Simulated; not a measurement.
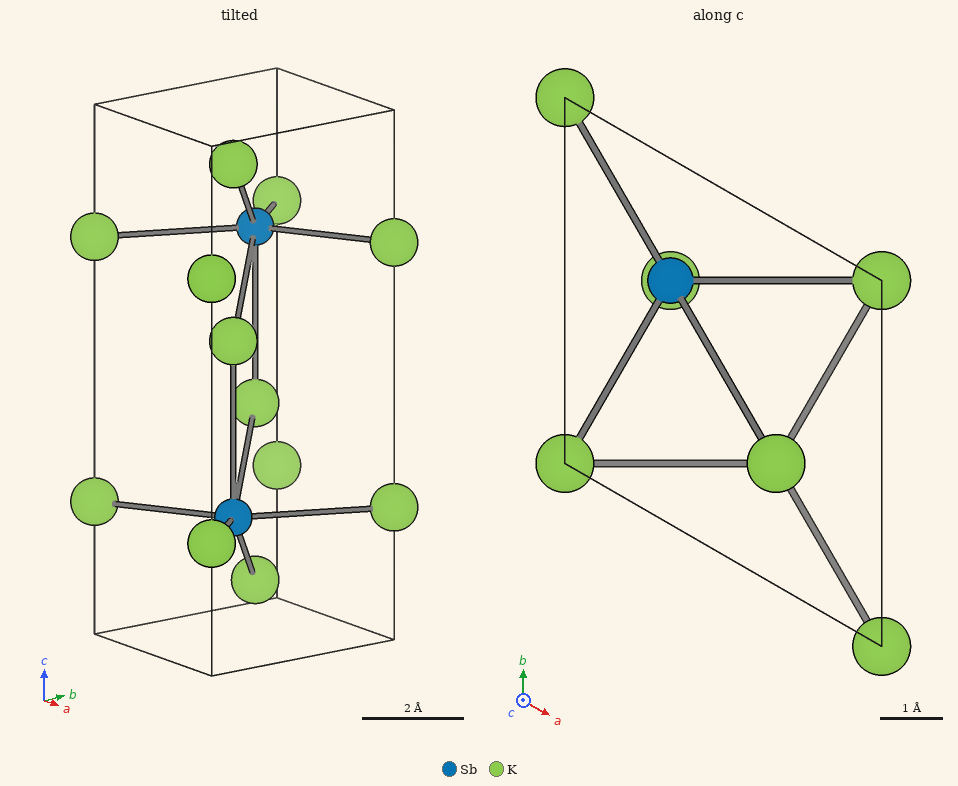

Ball-and-stick representation of a periodic structure, projected slightly off an axis and along the c axis. The wireframe shows the conventional unit cell. Cell: a = 5.99 Å, b = 5.99 Å, c = 10.63 Å, α = 90.00°, β = 90.00°, γ = 120.00°.

Where the cell comes from: a structure as deposited in the Crystallography Open Database, scaled to 98.2 % of the listed volume. No relaxation was applied. The program was used for an electronic-structure calculation on it.

Give a description of the structure.

The solid is K$_{3}$Sb. The symmetry is that of P6_3/mmc (No. 194), on a primitive hexagonal lattice. Cell content 6 K, 2 Sb; Z = 2. Sb is surrounded by eleven K at about 3.5 to 3.9 Å. The bonds build a three-dimensional framework.

Results below were computed with an electronic-structure code, DFT, PAW plane waves, LDA; the settings were a 420 eV plane-wave basis, k-points about 0.24 Å⁻¹ apart, Gaussian smearing of 0.031 eV, no spin polarisation.

Metal, semiconductor or insulator?

A semiconductor at this level, with a gap of 0.36 eV on the k-mesh.

What net charge does each kind of atom have (Bader)?

K +0.63 e; Sb -1.90 e.

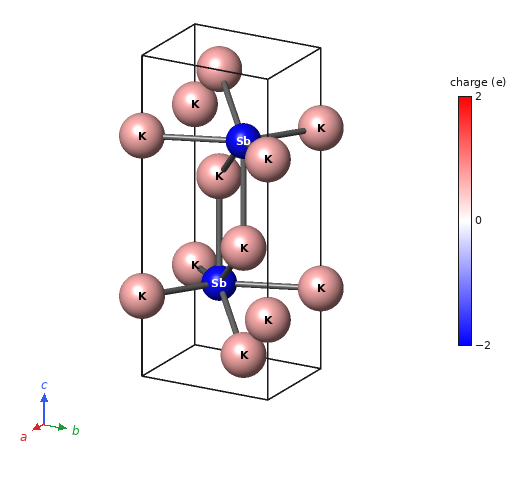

The atoms coloured by those charges. The run's cell of 8 atoms is drawn, so axes and origin can differ from the first picture.

Are forces and stress small enough to call this relaxed?

No. The largest force is 0.02 eV/Å. The pressure is -0.7 GPa, so the cell would contract.

Run time: the run behind this (8 atoms in its input) took 54 s (wall time) on one thread (processor not recorded). The program was a development build.
